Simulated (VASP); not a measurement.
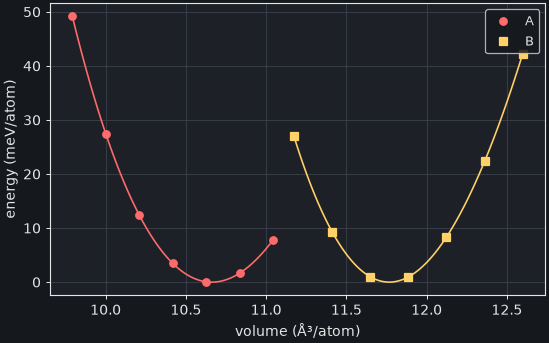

The figure compares two calculations of the energy against volume, each curve from its own zero. The first is for RuN, space group F-43m (No. 216).

The cell holds 2 atoms.

Calculation (VASP 6.6.1): plane-wave DFT, no spin polarisation; energies at scaled volumes of the given cell, shape and fractions fixed, counted from the fit's minimum, third-order Birch-Murnaghan fit. Level: PBE.

k mesh 10×10×10; occupations Fermi–Dirac; smearing width 0.05 eV; potentials VASP PAW PBE potentials, recommended; wave cutoff 520 eV.

In the second, Ru is replaced by Al on all its sites, which gives AlN in the same structure.

Which of A and B is the second calculation, and what did the change do?

A. The equilibrium volume falls from 11.77 to 10.66 Å³/atom (−9.4 %) and the bulk modulus falls from 262 to 194 GPa (−26 %).

V0 and the bulk modulus come from third-order Birch–Murnaghan fits.

Run times: 16 timed runs behind this (inputs of 2 atoms) took 8.2 s to 1.8 min of wall time each (median 13 s), on one MPI rank of AMD EPYC 7R43 (Zen 3) or Intel Xeon Platinum 8559C (Emerald Rapids). The hosts were shared with other jobs.
